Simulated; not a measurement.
Consider YPt$_{3}$.

Input file:

```
crystal:
  lattice:
    - [4.069, 0.0, 0.0]
    - [0.0, 4.069, 0.0]
    - [0.0, 0.0, 4.069]
  atoms:
    - { symbol: "Y", position: [0.0, 0.0, 0.0] }
    - { symbol: Pt, position: [0.0, 0.5, 0.5] }
    - { symbol: Pt, position: [0.5, 0.0, 0.5] }
    - { symbol: Pt, position: [0.5, 0.5, 0.0] }
basis:
  ecutwfc: 420
kpoints:
  mp_grid: { grid: [10, 10, 10] }
hamiltonian:
  xc: pbe
scf:
  occupations: { method: gaussian, width: 0.1 }
output:
  forces: true
  stress: true
  eigenvalues: true
  write_density: true
  write_potential: true
  elf: true
  volumetric_format: npy
relax:
  adjacent_minimum: "off"
  f_tol: 0.005
  max_steps: 80
  cell: { stress_tol: 0.05 }
```

Command:

```sh
dft run input.yaml --threads 1 --pin off --max-ram 2560MiB --backend cpu --events-out ev --progress --plain --runs-dir out
```

Below, planes, directions and counts refer to the conventional cell (a = 4.12 Å, b = 4.12 Å, c = 4.12 Å, α = 90.00°, β = 90.00°, γ = 90.00°).

The fields are those of the run's last geometry, not of the input's.

Space group Pm-3m; computed without spin polarisation.

Level of theory: DFT PBE, scalar-relativistic, plane waves, PAW.

Question: Predict the valence pseudo-density and electron localisation function between the atoms.

Answer: Y–Pt (2.91 Å): ρ is about 0.25 e/Å³ halfway; the ELF is about 0.20 at the midpoint: no shared electron pair shows on this line.

Question: Does the calculation give a band gap?

Answer: It has no gap at the Fermi level in this calculation.

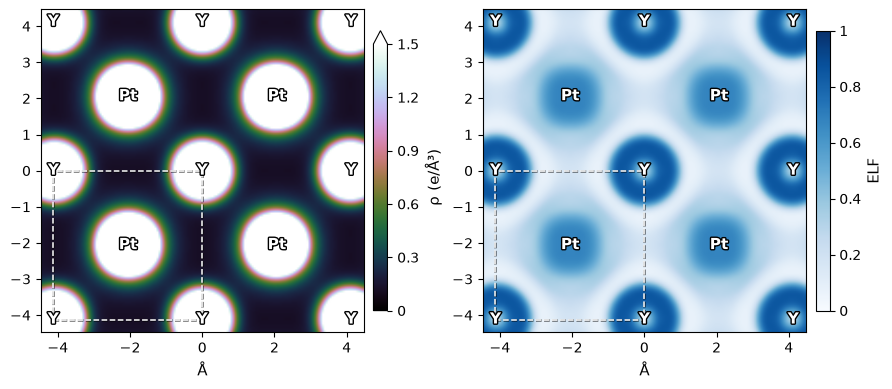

Computed valence pseudo-density and electron localisation function on the (100) plane of the conventional cell, in this order. 

Time and hardware: the PBE cell relaxation behind this (4 atoms in its input) took 64 s of wall time on one thread of Arm Neoverse V1. The host was shared, and the program was a development build.
